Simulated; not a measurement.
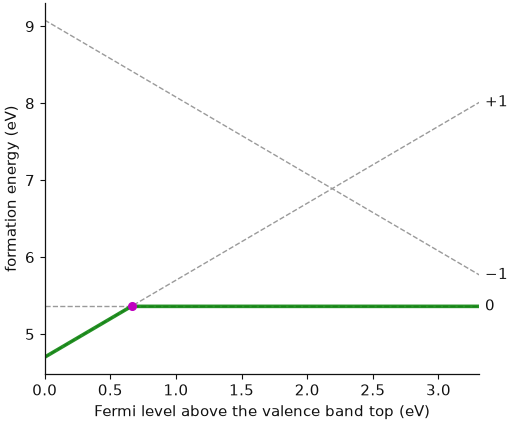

Calculation: charge states of a point defect in a periodic supercell, each relaxed, energies over the elements' standard states with the Fermi level at the host's valence band top, point-charge and potential alignment terms added, no band filling term, levels over that top; plane waves with PAW datasets; energies extrapolated to zero smearing. Level: PBE, allowed.

host atoms in supercell 32; wave cutoff 420 eV; k mesh 2×2×2; occupations Gaussian; smearing width 0.01 eV; k shift (0.5, 0.5, 0.5) (mesh steps); start displacement 0.05 Å; defect kind substitution; removed element N; added element As; defect place (0.75, 0.75, 0.75) (fraction of the host cell vector); host gap 3.312 eV; static dielectric xx yy zz (8.66, 8.66, 8.66).

Cell as given: a = 3.114 Å, b = 3.114 Å, c = 3.114 Å, α = 60.00°, β = 60.00°, γ = 60.00°; 2 atoms.

Formation energy of each charge state against the Fermi level for substitution (removed N, added As) in AlN. The thick line follows the lowest charge state; the axis spans the host's computed gap.

The stable charge changes at 0.66 eV (+1/0) above the valence band top. Of the charges run, the lowest is +1 at the valence band top, 0 at mid-gap and 0 at the conduction band bottom, 3.31 eV higher. With the Fermi level at mid-gap the formation energy is 5.4 eV against the elements' standard states.

Caveats: charged cell in a neutralising background; coarse k mesh; fractional moment from partly filled bands; narrow smearing for a metal; potential alignment in doubt; random start near the defect, other minima possible; small supercell.

Wall times with 32 atoms in the input: PBE single point, 1.1 s on 4 threads of AMD EPYC 9R45 (Zen 5); PBE relaxation (3 runs), 15 to 39 s each on 4 threads of Intel Xeon 6975P-C (Granite Rapids). Launch command: `dft run input.yaml --threads 4 --pin off --max-ram 10240MiB --backend cpu --events-out ev --progress --plain --runs-dir out`. This isn't a like-for-like benchmark. The machines were shared, and the program was a development build.
